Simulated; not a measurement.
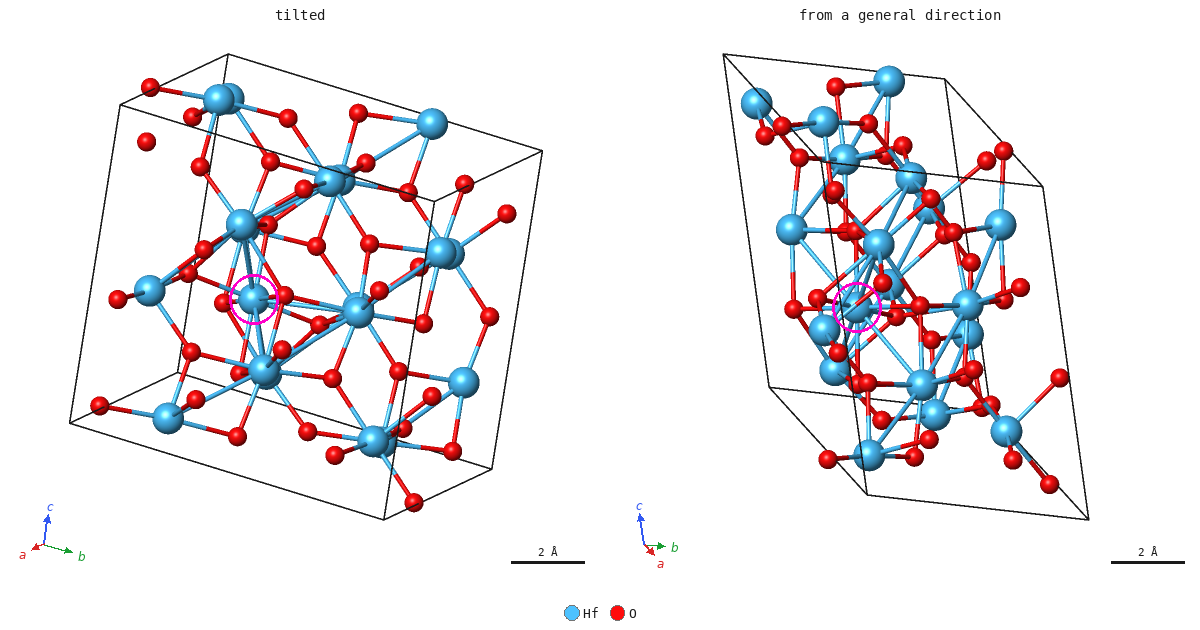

The figure gives a ball-and-stick picture of the atoms, viewed slightly off an axis and from a general direction. The outline marks the supercell. The host is HfO2, in a cell of 48 sites, and the cell carries a charge of +3. A ring marks the defect's site.

What kind of defect was put in?

An interstitial hafnium atom. It is bonded to six Hf and six O (about 2.8 to 3.1 Å to Hf, 2.0 to 2.1 Å to O). Some metal-metal contacts may not be counted.

All computed values are from DFT PBEsol, scalar-relativistic, plane waves, PAW. Settings: plane-wave cutoff 420 eV, a 2×2×2 mesh of k-points, Gaussian smearing of 0.01 eV, collinear spins.

Is there a net spin in the supercell?

Yes, a net moment of 1.0 μB per cell in this solution.

The atoms were relaxed in the host's cell with DFT PBEsol, scalar-relativistic, plane waves, PAW.

Time and hardware: the PBEsol relaxation behind this (49 atoms in its input) needed 7.6 min (wall time) on 4 threads of AMD EPYC 9B14 (Zen 4), with a peak memory of 4.8 GiB. The machine was shared, so the time is rough. The program was a development build.
